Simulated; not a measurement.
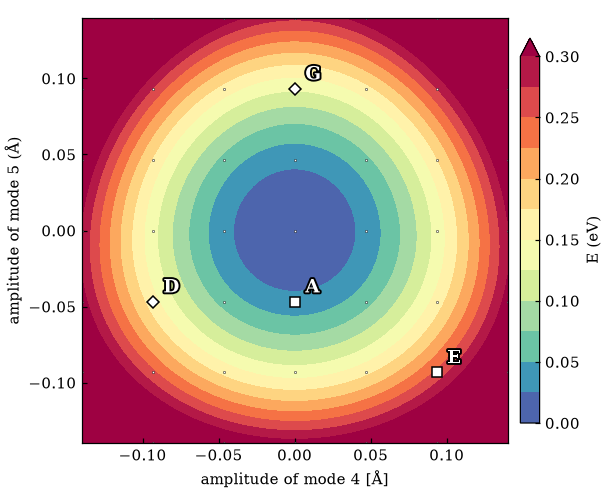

Ru (P6_3/mmc, No. 194; 2 atoms in the cell). The energy is mapped over two normal modes frozen in (zone-centre modes of the 2-atom cell of this scan). Coordinates scanned: (1) amplitude of mode 4 (203 cm⁻¹), largest displacement; (2) amplitude of mode 5 (203 cm⁻¹), largest displacement. Nothing is relaxed (the cell and all other modes fixed). The grid has 7 × 7 points; 28 points were computed and 21 follow by symmetry. Points are written as (first, second). Energies: eV per cell, counted from the lowest grid point. All numbers below come from DFT LDA, scalar-relativistic, plane waves, PAW. Settings: cutoff 420 eV, k-mesh 21×21×10 in the order of the run's cell vectors, gaussian smearing 0.15 eV, no spin polarisation.

Drawn: filled contours, dots at the grid points, one colour for all values above the top of the scale, lettered points. Between grid points the surface is interpolated.

Q: What kind of point is each of D, E, G: minimum, saddle, maximum or slope?

A: D: on a slope; E: on a slope; G: on a slope. (In these two coordinates alone; a stationary point may lie a little off the grid point.)

Q: Rank the lettered points by energy, lowest first.

A: A (0.034 eV), G (0.129 eV), D (0.160 eV), E (0.255 eV).

PAW datasets: the set soft_1.

The run behind this (2 atoms in its input) took 24 min on one thread of Arm Neoverse N1. Command: `dft run input.yaml --threads 1 --pin off --max-ram 2048MiB --backend cpu --events-out ev --progress --plain --runs-dir out`. The host was shared, so the time is rough. The program was a development build.
